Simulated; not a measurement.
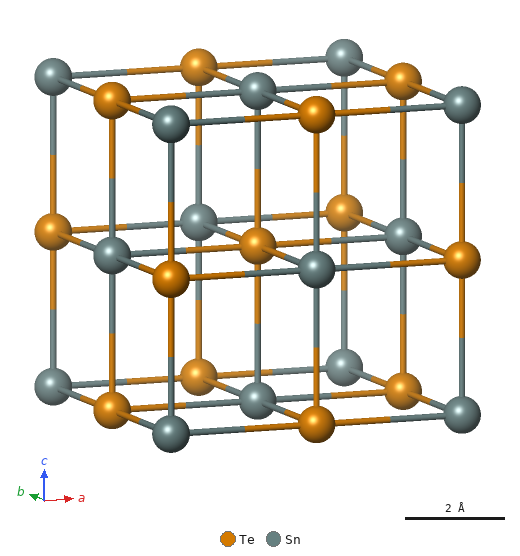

This is a symmetric starting cell of SnTe (made from another compound by putting Sn in place of Pb). The picture is a ball-and-stick view of the conventional cell (4 times the calculation's cell), seen slightly off an axis. Lengths and directions refer to the drawn axes.

Level of theory: DFT PBEsol, scalar-relativistic, plane waves, PAW. Set-up: plane-wave cutoff 420 eV; k-point mesh 10 × 10 × 10; occupations gaussian; smearing width 0.01 eV; no spin polarisation.

Now this is done to it. All lengths are scaled by +2.7 % (volume +8.4 %), the atoms keeping their fractional coordinates. No relaxation follows. The starting cell wasn't computed here and needn't be at equilibrium, so the pressure needn't be due to the change alone.

> Predict the response.

Some distances before and after: Sn–Te 3.179 → 3.266 Å. The space group stays Fm-3m (No. 225). The pressure is −4.1 GPa (not all of it need come from the change, since the unchanged cell can be under pressure at this level too). All forces vanish by symmetry.

Drawn alike, the variant:

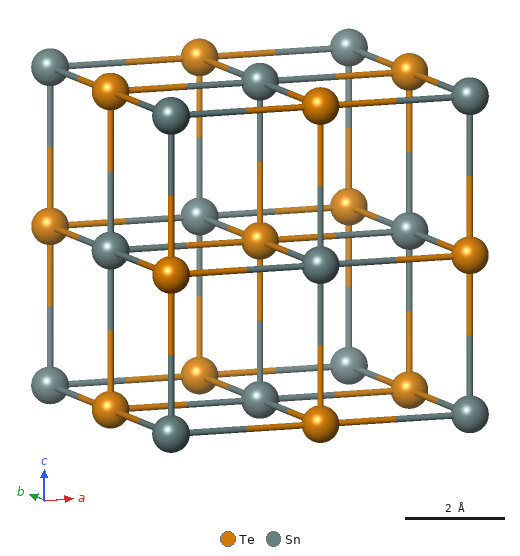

Run time: the PBEsol single point behind this (2 atoms in its input) took 3.4 s on one thread (processor not recorded). The program was a development build.
